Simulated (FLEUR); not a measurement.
# Energy of CdO along an even scaling of the cell

System: CdO (Fm-3m, 2 atoms in the cell).
Method: Kohn-Sham DFT of a periodic cell, revPBE, all-electron, no spin polarisation (FLEUR MaX-R8.1 (patched build s14)).

The 5 runs differ only in the geometry, by an even scaling of the cell at fixed fractional positions. The structure derives from an entry of the Crystallography Open Database.

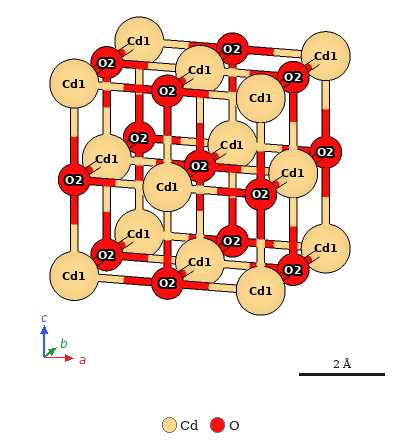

Figure 1. The structure of run 3 (ball-and-stick view of the cell 4 times as large as that of the calculation, set on its symmetry axes, seen slightly off an axis; atoms are numbered from 1 in the order of the input).

## Input of run 3
```
<?xml version="1.0" encoding="UTF-8" standalone="no"?>
<fleurInput fleurInputVersion="0.39">
   <comment>
      CdO                                                                                                 
   </comment>
   <calculationSetup>
      <cutoffs Kmax="4.46" Gmax="13.8" GmaxXC="13.8" numbands="0"/>
      <scfLoop itmax="60" minDistance="0.00001" maxIterBroyd="15" imix="Anderson" alpha="0.05" precondParam="0.0" spinf="2.0"/>
      <coreElectrons ctail="T" frcor="F" kcrel="0" coretail_lmax="0"/>
      <xcFunctional name="rpbe" relativisticCorrections="F"/>
      <magnetism jspins="1"/>
      <soc l_soc="F" theta="0.0" phi="0.0" spav="F"/>
      <expertModes spex="0" secvar="F"/>
      <geometryOptimization l_f="F" forcealpha="1.0" forcemix="BFGS" epsdisp="0.00001" epsforce="0.00001"/>
      <ldaU l_linMix="F" mixParam="0.05" spinf="1.0"/>
   </calculationSetup>
   <cell>
      <bzIntegration valenceElectrons="26.0" mode="hist" fermiSmearingEnergy="0.00073499">
         <kPointListSelection listName="default-1"/>
         <!-- k-points included here -->
         <xi:include xmlns:xi="http://www.w3.org/2001/XInclude" href="kpts.xml"> </xi:include>
      </bzIntegration>
      <!-- symmetry operations included here -->
      <xi:include xmlns:xi="http://www.w3.org/2001/XInclude" href="sym.xml"> </xi:include>
      <bulkLattice scale="1.0000000000">
         <bravaisMatrix>
            <row-1>    0.0000000000000000     4.4399115297476994     4.4399115297476994</row-1>
            <row-2>    4.4399115297476994     0.0000000000000000     4.4399115297476994</row-2>
            <row-3>    4.4399115297476994     4.4399115297476994     0.0000000000000000</row-3>
         </bravaisMatrix>
      </bulkLattice>
   </cell>
   <atomSpecies>
      <species name="Cadmium (Cd)" element="Cd" atomicNumber="48">
         <mtSphere radius="2.42" gridPoints="823" logIncrement="0.016"/>
         <atomicCutoffs lmax="10" lnonsphr="8"/>
         <electronConfig flipSpins="F">
            <coreConfig>(1s1/2) (2s1/2) (2p1/2) (2p3/2) (3s1/2) (3p1/2) (3p3/2) (3d3/2) (3d5/2)</coreConfig>
            <valenceConfig>(4s1/2) (4p1/2) (4p3/2) (5s1/2) (4d3/2) (4d5/2)</valenceConfig>
         </electronConfig>
         <energyParameters s="5" p="5" d="4" f="4"/>
         <lo type="SCLO" l="0" n="4" eDeriv="0"/>
         <lo type="SCLO" l="1" n="4" eDeriv="0"/>
         <lo type="SCLO" l="1" n="4" eDeriv="1"/>
         <lo type="SCLO" l="2" n="4" eDeriv="2"/>
         <lo type="SCLO" l="3" n="4" eDeriv="2"/>
      </species>
      <species name="Oxygen (O)" element="O" atomicNumber="8">
         <mtSphere radius="1.57" gridPoints="537" logIncrement="0.02"/>
         <atomicCutoffs lmax="8" lnonsphr="6"/>
         <electronConfig flipSpins="F">
            <coreConfig>(1s1/2)</coreConfig>
            <valenceConfig>(2s1/2) (2p1/2) (2p3/2)</valenceConfig>
            <stateOccupation state="(2p1/2)" spinUp="0.666667" spinDown="0.666667"/>
            <stateOccupation state="(2p3/2)" spinUp="1.333333" spinDown="1.333333"/>
         </electronConfig>
         <energyParameters s="2" p="2" d="3" f="4"/>
         <lo type="SCLO" l="0" n="2" eDeriv="2"/>
         <lo type="SCLO" l="1" n="2" eDeriv="2"/>
         <lo type="SCLO" l="2" n="3" eDeriv="2"/>
      </species>
   </atomSpecies>
   <atomGroups>
      <atomGroup species="Cadmium (Cd)">
         <relPos label="                   1">.0000000000 .0000000000 .0000000000</relPos>
         <force calculate="T" relaxXYZ="TTT"/>
      </atomGroup>
      <atomGroup species="Oxygen (O)">
         <relPos label="                   2">1.000/2.000 1.000/2.000 1.000/2.000</relPos>
         <force calculate="T" relaxXYZ="TTT"/>
      </atomGroup>
   </atomGroups>
   <output dos="F" band="F" slice="F">
      <checks vchk="F" cdinf="F"/>
      <bandDOS minEnergy="-.5*Htr" maxEnergy="0.5*Htr" sigma="0.015" storeEVData="T"/>
      <vacuumDOS vacdos="F" integ="F" star="F" nstars="0" locx1="0.0" locy1="0.0" locx2="0.0" locy2="0.0" nstm="0" tworkf="0.0"/>
      <unfoldingBand unfoldBand="F" supercellX="1" supercellY="1" supercellZ="1"/>
      <plotting iplot="0" polar="F">
         <plot TwoD="T" vec1="  1.0  0.0  0.0" vec2="  0.0  1.0  0.0" vec3="  0.0  0.0  1.0" zero="  0.0  0.0  0.0" file="plot"/>
      </plotting>
      <chargeDensitySlicing numkpt="0" minEigenval="0.0" maxEigenval="0.0" nnne="0" pallst="F"/>
      <specialOutput eonly="F"/>
      <magneticCircularDichroism mcd="F" energyLo="-10.0" energyUp="0.0"/>
   </output>
  <!-- We include the file relax.xml here to enable relaxations (see documentation) -->
  <xi:include xmlns:xi="http://www.w3.org/2001/XInclude" href="relax.xml"> <xi:fallback/> </xi:include>
</fleurInput>
```

Command:
```bash
inpgen -f crystal.txt -profile fastHighL; fleur
```

Lattice vectors (Å) and fractional positions of run 3:
```
   0.000000    2.349500    2.349500
   2.349500    0.000000    2.349500
   2.349500    2.349500    0.000000
Cd  0.000000  0.000000  0.000000
O   0.500000  0.500000  0.500000
```

Run 2 has the same physical settings and fractional positions; its lattice vectors (Å) are:
```
   0.000000    2.317746    2.317746
   2.317746    0.000000    2.317746
   2.317746    2.317746    0.000000
```

## Results, with one run withheld

| run | volume per atom (Å³) | free energy per atom, from the lowest run given (meV) |
| --- | --- | --- |
| 1 | 12.191 | 95.22 |
| 2 | 12.451 | ? |
| 3 | 12.970 | 24.24 |
| 4 | 13.488 | 3.69 |
| 5 | 13.748 | 0.00 |

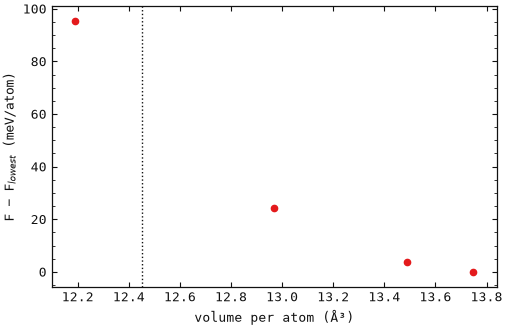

Figure 2. Free energy per atom of the runs given; the dotted line marks run 2.

What should run 2 give?

A quadratic polynomial in V^(−2/3) (the Birch–Murnaghan form), fitted to the 4 runs given, misses them by under 0.01 meV per atom. With x = V^(−2/3) − 0.18017 Å⁻², it reads F = 18.484 + 5477.2 x + 3.9771e+05 x² (meV per atom). At run 2 it gives 65.46 meV per atom, and the run itself gives 65.49. The fit has no minimum inside this range.

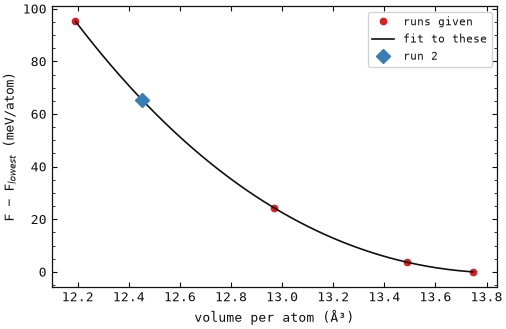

Figure 3. The fit and the withheld run.

## Output (run 2)
```
Welcome to FLEUR        (www.flapw.de)
      MaX-Release 8.1          (www.max-centre.eu)

 ========== k-point set info ==========
 Selected k-point list: default-1
 k-point list type: mesh
 10 x 10 x 10
 Number of k points: 47

 ------------Calculation Setup---------------------------
 Number of OMP-threads    :            1
 Number of basis functions:          335
 Approximate size of matrices (H+S) per k-point:         0.002 GB
 --------------------------------------------------------

 Iteration:     1   Distance:      24.75934610 me/bohr^3

 Iteration:     2   Distance:      20.65798385 me/bohr^3

 Iteration:     3   Distance:       7.06499203 me/bohr^3

 Iteration:     4   Distance:       5.91556619 me/bohr^3

 Iteration:     5   Distance:       2.30826076 me/bohr^3

 Iteration:     6   Distance:       0.41805164 me/bohr^3

 Iteration:     7   Distance:       0.39157662 me/bohr^3

 Iteration:     8   Distance:       0.05223436 me/bohr^3

 Iteration:     9   Distance:       0.03875758 me/bohr^3

 Iteration:    10   Distance:       0.00721451 me/bohr^3

 Iteration:    11   Distance:       0.00713835 me/bohr^3

 Iteration:    12   Distance:       0.00076565 me/bohr^3

 Iteration:    13   Distance:       0.00032823 me/bohr^3

 Iteration:    14   Distance:       0.00006802 me/bohr^3

 Iteration:    15   Distance:       0.00000488 me/bohr^3

 ********************************************************************
 Run finished successfully
 Stop message:
   all done
 ********************************************************************
```

Run times: 5 timed runs behind this (revPBE equation of state; inputs of 2 atoms) took 16 to 20 s of wall time each (median 18 s), on one thread of Intel Xeon 6975P-C (Granite Rapids). The hosts were shared, so the times are rough.
